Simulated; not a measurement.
# Calculations on Al4N3

Part 1: Relaxation

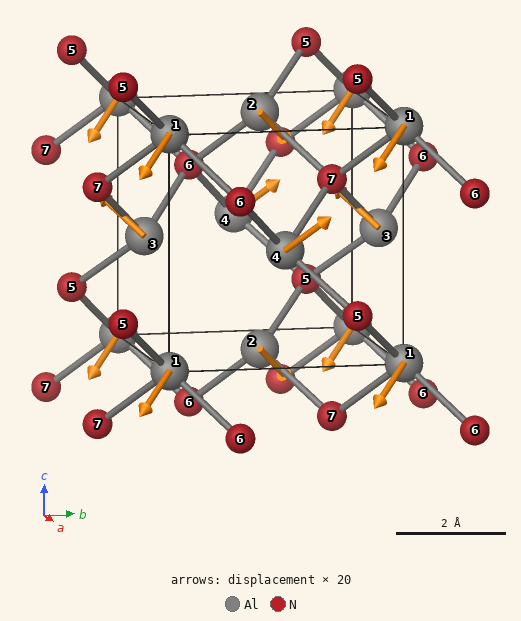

A relaxation of a defect cell of composition Al4N3 (cell charge +1). The starting structure is drawn; orange arrows show the displacements, magnified 20 times.

A ball-and-stick model of the cell of the calculation, reduced to other axes, seen slightly off an axis. Lengths and directions refer to the drawn axes.

Case: N vacancy (site c), charge +1, atoms relaxed at the host's cell.

Computed with DFT PBE, scalar-relativistic, plane waves, PAW. (plane-wave cutoff 420 eV; k-point mesh 3 × 3 × 3; occupations gaussian; smearing width 0.01 eV; no spin polarisation; atoms relaxed in a fixed cell; force threshold 0.025 eV/Å; at most 45 steps)

What did the optimiser do to the structure, and how much energy did it gain?

Over 2 geometry steps the energy falls by 0.165 eV per cell of the calculation. Largest force component: 0.76 eV/Å at the start, 0.00046 eV/Å at the end. The largest moves, 0.062 Å, are those of Al1, Al2, Al3 and Al4. Al4 goes along [1 1 1]. N stays in place. The cell doesn't change. Among the contacts that change: Al1–N5 1.915 → 1.895 Å. Among the angles between lasting bonds that change: Al1–N6–Al3 110.9° → 107.4°.

Limits of the set-up: the periodic images lie only 4.4 Å apart, so the values are limited by the cell's size; the cell is charged, on a uniform background, and energies carry no finite-size correction.

Part 2: Relaxation

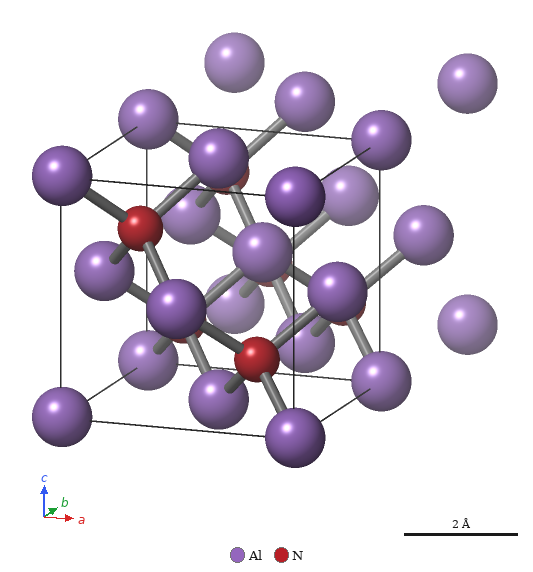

This is the input geometry for a relaxation of a defect cell of composition Al4N3 (cell charge +2). Style: ball-and-stick. Shown: the cell of the calculation, repeated 1 × 2 × 1 with one cell outlined, slightly off an axis.

Case: N vacancy (site c), charge +2, atoms relaxed at the host's cell.

Computed with DFT PBE, scalar-relativistic, plane waves, PAW.

Input file:
```yaml
crystal:
  lattice:
    - [0.0, -4.4031742015, 0.0]
    - [0.0, 0.0, -4.4031742015]
    - [4.4031742015, 0.0, 0.0]
  atoms:
    - { symbol: Al, position: [0.0047782829, 0.0047782829, 0.0047782829], spin: 0.25 }
    - { symbol: Al, position: [0.4952217171, 0.0047782829, 0.4952217171], spin: 0.25 }
    - { symbol: Al, position: [0.0047782829, 0.4952217171, 0.4952217171], spin: 0.25 }
    - { symbol: Al, position: [0.4952217171, 0.4952217171, 0.0047782829], spin: 0.25 }
    - { symbol: "N", position: [0.25, 0.75, 0.25] }
    - { symbol: "N", position: [0.75, 0.25, 0.25] }
    - { symbol: "N", position: [0.25, 0.25, 0.75] }
  host:
    lattice:
      - [0.0, 2.2015871008, 2.2015871008]
      - [2.2015871008, 0.0, 2.2015871008]
      - [2.2015871008, 2.2015871008, 0.0]
    atoms:
      - { symbol: Al, position: [0.0, 0.0, 0.0] }
      - { symbol: "N", position: [0.75, 0.75, 0.75] }
total_charge: 2
basis:
  ecutwfc: 420
  xc_grid: 2
kpoints:
  mp_grid: { grid: [3, 3, 3], shift: [0.0, 0.0, 0.0] }
hamiltonian:
  xc: pbe
scf:
  occupations: { method: gaussian, width: 0.01 }
output:
  forces: true
  stress: false
  eigenvalues: true
  populations: true
  charged_corrections:
    defect_position: [0.75, 0.75, 0.75]
    epsilon: [[8.6591, 0.0, 0.0], [0.0, 8.6591, 0.0], [0.0, 0.0, 8.6591]]
  write_density: true
  write_potential: true
  elf: true
  volumetric_format: npy
magnetization:
  spin_polarized: true
relax:
  adjacent_minimum: "off"
  f_tol: 0.025
  max_steps: 45
```

Command:
```bash
dft run input.yaml --threads 4 --pin off --max-ram 8192MiB --backend cpu --events-out ev --progress --plain --runs-dir out
```

### Where does the relaxation end?

The largest moves, 0.079 Å, are those of Al1, Al2, Al3 and Al4. Al1 goes along [1 1 1]. N stays in place. The cell doesn't change. Near-neighbour distances that change, for instance: Al1–N5 1.895 → 1.871 Å. Among the angles between lasting bonds that change: Al1–N6–Al3 107.4° → 102.8°, Al1–N6–Al2 110.5° → 112.9°, N5–Al2–N6 110.5° → 112.6°. After 2 accepted moves (3 points after the start) the energy has fallen by 0.277 eV per cell of the calculation. Largest force component: 1 eV/Å at the start, 0.0028 eV/Å at the end. 1 step only repeated the SCF at the same geometry. Cost: 2.7 s on 4 threads of Arm Neoverse V1, on a shared host, peak memory 0.33 GiB.

After the run, drawn alike:

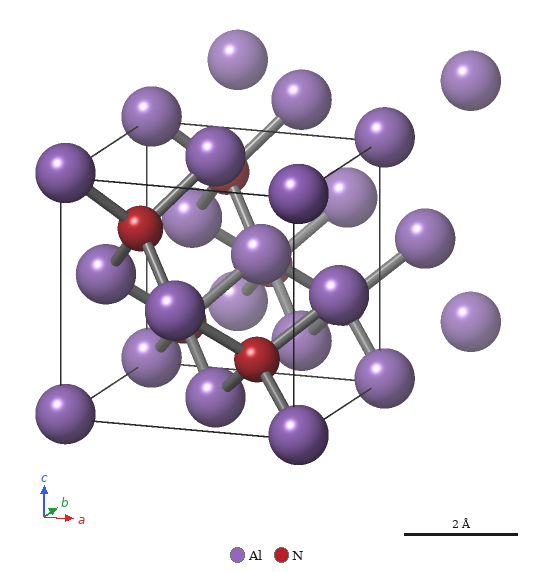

Limits of the set-up: the k-point mesh may be coarse for a cell with partly filled bands; the periodic images lie only 4.4 Å apart, so the values are limited by the cell's size; the cell is charged, on a uniform background, and energies carry no finite-size correction.

Part 3: Defect

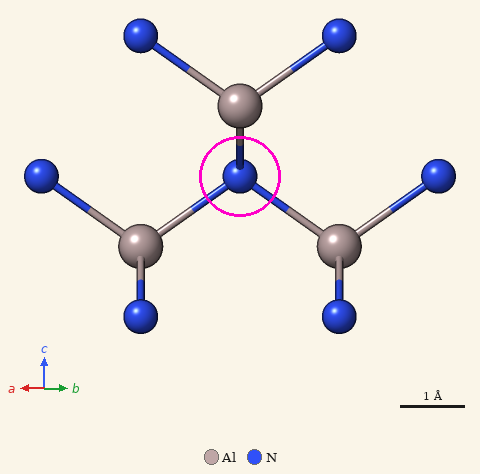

Perfect AlN. The picture is a ball-and-stick view of the atoms within 3.2 Å of one point, in a slice 3.4 Å thick across the line of sight, seen along [110].

Computed with DFT PBE, scalar-relativistic, plane waves, PAW. Set-up: plane-wave cutoff 420 eV; k-point mesh 3 × 3 × 3; occupations gaussian; smearing width 0.01 eV; collinear spin. The cell is small and the k-mesh coarse, so the numbers are rough. The axes drawn are those of the host's conventional cell.

A nitrogen atom is taken out (a vacancy) at the ringed place, in charge state 0. The supercell has 8 sites, and the atoms are relaxed at the host's cell.

> Predict the relaxed surroundings of the defect.

Around the empty N site the host had 4 Al at 1.91 Å; after relaxation the nearest atoms are 4 Al at 1.88 Å. Of the host's atoms, an aluminium atom moves furthest from its site, by 0.03 Å. Relaxing the atoms from the host's sites lowers the energy by 0.02 eV. At a tolerance of 0.02 Å the relaxed supercell has space group P-43m.

The relaxed defect, seen from the same direction:

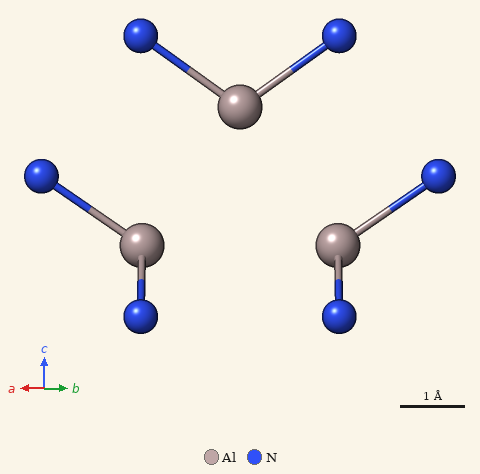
